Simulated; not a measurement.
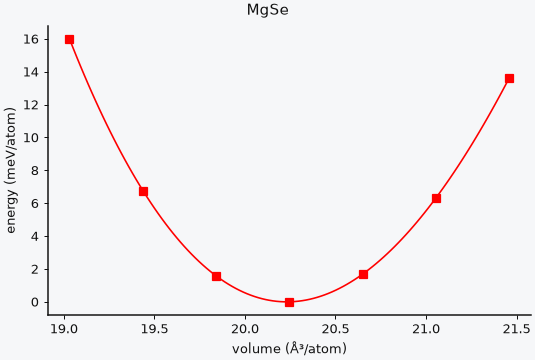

The figure shows the energy against volume for MgSe, space group Fm-3m (No. 225).

Starting cell:
```
Se Mg
1.0
     0.00000    2.72550    2.72550
     2.72550    0.00000    2.72550
     2.72550    2.72550    0.00000
Se Mg
1 1
Direct
  0.50000 0.50000 0.50000
  0.00000 0.00000 0.00000
```

Calculation: plane-wave DFT, no spin polarisation; energies at scaled volumes of the given cell, shape and fractions fixed, counted from the fit's minimum, third-order Birch-Murnaghan fit. Level: PBEsol.

k mesh 8×8×8; occupations Fermi–Dirac; smearing width 0.05 eV; potentials built-in PAW; wave cutoff 420 eV; density cutoff 1680 eV.

This calculation gives: equilibrium volume 20.23 Å³/atom and bulk modulus 64.8 GPa.

Now the level changes from PBEsol to LDA. What happens?

The equilibrium volume falls from 20.23 to 19.59 Å³/atom (−3.2 %) and the bulk modulus rises from 64.8 to 69.1 GPa (+6.6 %).

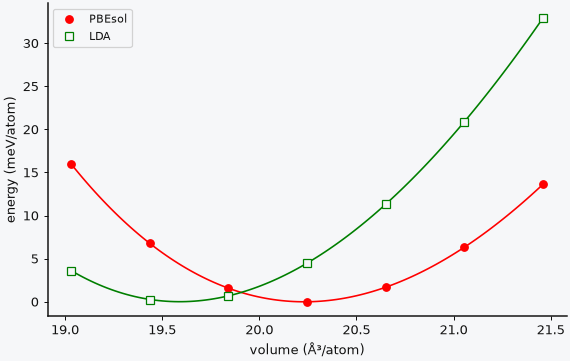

The two results together.

V0 and the bulk modulus come from third-order Birch–Murnaghan fits.

Timing: 16 timed runs behind this (inputs of 2 atoms) needed 0.3 to 13 s of wall time each (median 1.4 s), on 1 to 2 threads of AMD EPYC 9R45 (Zen 5) or Intel Xeon at 2.3 GHz. The hosts were shared, so the times are rough. The program was a development build.
